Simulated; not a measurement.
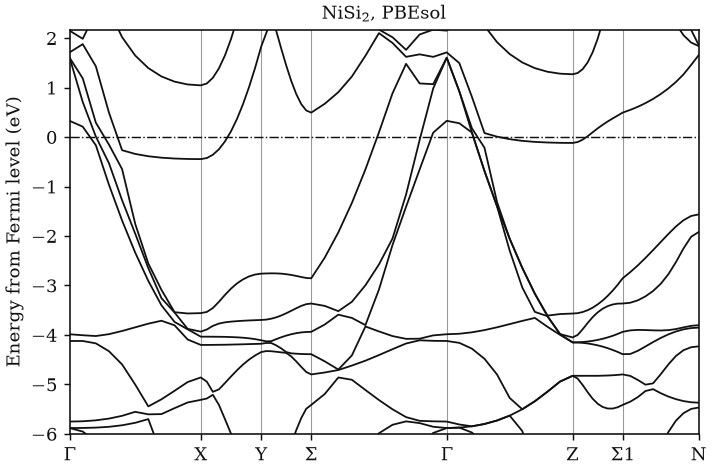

Band structure. Energies are counted from the Fermi level. The path runs straight from each named point to the next.

Which Bravais lattice do the labels of the path belong to?

Answer. A body-centred tetragonal lattice: the path Γ–X–Y–Σ–Γ–Z–Σ1–N runs through the special points of its Brillouin zone.

System: NiSi2, space group I4/mmm, 3 atoms in the primitive cell, strain xy of −0.04; a = 3.670 Å, c = 5.406 Å (tetragonal axes).

Level of theory: PBEsol, all-electron LAPW, collinear spin, ferromagnetic start that ends with little or no moment, no spin-orbit coupling, 9×9×9 k mesh, Fermi-Dirac smearing of 0.05 eV.

Metal, semiconductor or insulator?

Answer. A metal: 4 bands cross the Fermi level along this path.

The cell is at 14 GPa in this functional. Bands are joined in order of energy, so crossings between the computed points show as kinks or gaps. In reduced coordinates of the cell that was run, X is (0, 0.5, 0.5), Y is (−0.23, 0.5, 0.27), Σ is (−0.365, 0.365, 0), Z is (0.5, 0.5, 0), Σ1 is (0.365, 0.635, 0) and N is (0, 0.5, 0).

Cost: the PBEsol band structure behind this (3 atoms in its input) took 20 s (wall time) on 4 threads of Arm Neoverse V1, with a peak memory of 0.62 GiB. Launch command: `dft run input.yaml --threads 4 --pin off --max-ram 12288MiB --backend cpu --events-out ev --progress --plain --runs-dir out`. The host was shared with other jobs. The program was a development build.
